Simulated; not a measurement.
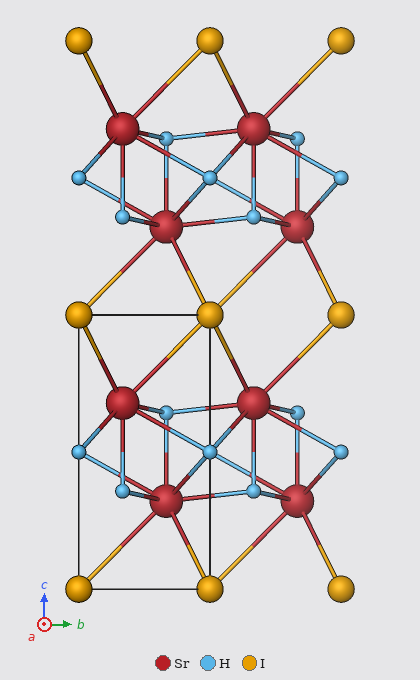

Projection along an edge of the hexagonal mesh, stacking direction c upwards. Every atom sits on one of the three columns of the mesh; call them A, B, C in the order in which they first turn up. The sequence starts with the first layer at or above the cell's origin.

Sr₂H₃I. Coordinates: the input geometry of an electronic-structure calculation (not necessarily at equilibrium).

Q: Give the sequence of layers in one repeat, with element and column.

A: I(A) – Sr(B) – H(C) – H(A) – H(B) – Sr(C) (six layers in 7.68 Å).

Heights of the layers:

| layer | atoms (column) | height (Å) | to next (Å) |
| --- | --- | --- | --- |
| 1 | I(A) | 0.00 | 2.47 |
| 2 | Sr(B) | 2.47 | 0.28 |
| 3 | H(C) | 2.74 | 1.10 |
| 4 | H(A) | 3.84 | 1.10 |
| 5 | H(B) | 4.94 | 0.28 |
| 6 | Sr(C) | 5.21 | 2.47 |

The PBEsol single point behind this (18 atoms in its input) took 4.9 s of wall time on 4 threads (processor not recorded). The program was a development build.
